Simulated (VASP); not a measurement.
System: wurtzite GeSi, space group P6_3mc (No. 186), 4 atoms in the cell.

```cif
data_structure
_symmetry_space_group_name_H-M 'P 1'
_symmetry_Int_Tables_number 1
_cell_length_a 3.9045
_cell_length_b 3.9045
_cell_length_c 6.4508
_cell_angle_alpha 90.000
_cell_angle_beta 90.000
_cell_angle_gamma 120.000
_cell_volume 85.17
loop_
_atom_site_label
_atom_site_type_symbol
_atom_site_fract_x
_atom_site_fract_y
_atom_site_fract_z
_atom_site_occupancy
Ge1 Ge 0.33333 0.66667 0.00039 1
Ge2 Ge 0.66667 0.33333 0.50039 1
Si1 Si 0.33333 0.66667 0.37461 1
Si2 Si 0.66667 0.33333 0.87461 1
```

Level of theory: TB-mBJ, VASP PAW PBE potentials, release 64 (Ge_d, Si), no spin polarisation, no spin-orbit coupling, 8×8×4 k mesh, 520 eV cutoff, Gaussian smearing of 0.02 eV; code VASP.

What will the density of states look like?

There is a gap; over the k points computed it is 1.05 eV. Within the window shown, the tallest peak of the filled states lies 2.4 eV under the valence-band top, at about 3.5 states per eV and cell.

The PAW data sets were made with another functional. Spin-orbit coupling is left out, which matters for Ge. This is a model potential built to give gaps, with no total energy. The cell comes from a database of computed structures, and whether it is the stable form of this composition wasn't checked.

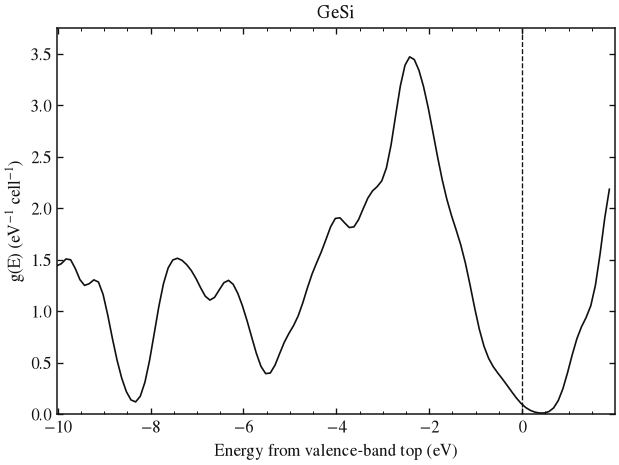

Density of states. Energies are counted from the top of the valence band. The DOS curve is built from the levels of the k mesh with Gaussians 0.55 eV wide, which also blur the band edges; ripples of that width can come from the mesh.

Run time: the TB-mBJ band structure behind this (4 atoms in its input) took 2.1 min (wall time) on one MPI rank of AMD EPYC 9R45 (Zen 5). Launch command: `mpirun -np 1 vasp_std > vasp.out`. The host was shared with other jobs.
